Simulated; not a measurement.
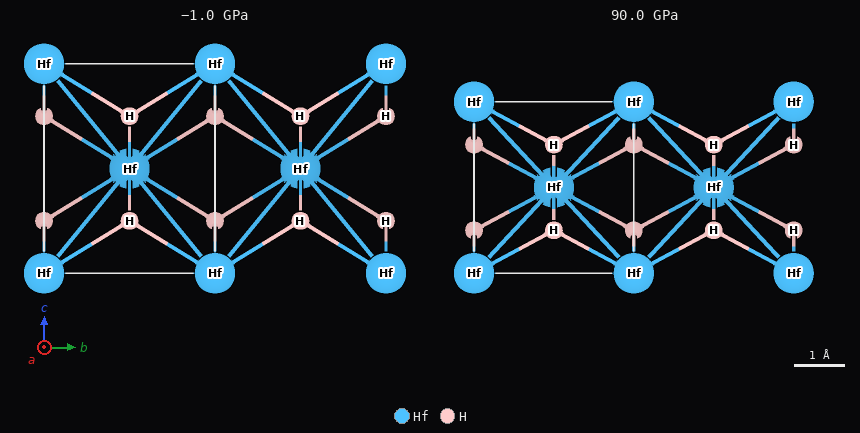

Solid HfH₂ (set up in I4/mmm), relaxed (cell and atoms) at several target pressures. The picture shows the first and the last member. The picture is a ball-and-stick view of the conventional cell (2 times the calculation's cell), repeated 1 × 2 × 1 with one cell outlined, seen along the a axis. Lengths and directions refer to the drawn axes.

Computed with an electronic-structure code: DFT PBEsol, scalar-relativistic, plane waves, PAW. Settings: plane-wave cutoff 420 eV; k-point mesh 16 × 16 × 16 at −1.0 to 25.0, 18 × 18 × 18 at 50.0 and 90.0 GPa; occupations gaussian; smearing width 0.1 eV; no spin polarisation; cell and atoms relaxed; force threshold 0.008 eV/Å.

```
pressure (GPa)  volume (Å³/atom)  a (Å)  c (Å)
          −1.0             8.532  3.470  4.251
           0.0             8.476  3.464  4.238
           1.0             8.420  3.459  4.222
           4.0             8.265  3.444  4.180
          12.0             7.907  3.410  4.080
          25.0             7.445  3.366  3.943
          50.0                 ?      ?      ?
          90.0             6.105  3.244  3.482
```

Question: One row is withheld. What does the calculation give there?

Answer: Murnaghan's form V = V₀(1 + B′P/B₀)^(−1/B′), with V₀ = 8.476 Å³ from the row at zero pressure, fits the other rows with B₀ = 155 GPa and B′ = 3.21 (largest miss 0.003 Å³). At 50.0 GPa it gives 8.476 × (1 + 3.21 × 50.0/155)^(−1/3.21) = 6.793 Å³ per atom. The calculation gives 6.802 Å³/atom (a = 3.304 Å, c = 3.739 Å). The estimate is 0.009 Å³/atom too low. From the first member to the last: Hf–Hf 4.251 → 3.482 Å, Hf–Hf 3.246 → 2.879 Å, Hf–Hf 3.470 → 3.244 Å.

The whole series:

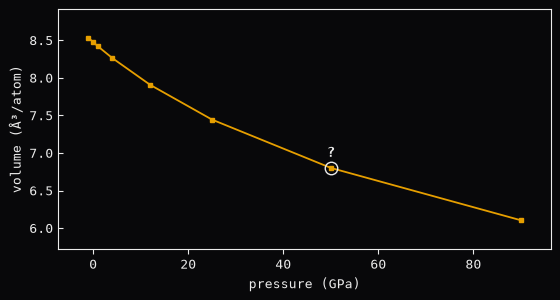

Whether another phase lies lower wasn't checked.

Time and hardware: 8 of the runs behind this (inputs of 3 atoms) took 43 s to 1.9 min of wall time each (median 58 s), on one thread of Arm Neoverse V1. Among them: PBEsol cell relaxation, 67 s. Launch command: `dft run input.yaml --threads 1 --pin off --max-ram 2560MiB --backend cpu --events-out ev --progress --plain --runs-dir out`. The hosts were shared, so the times are rough. The program was a development build.
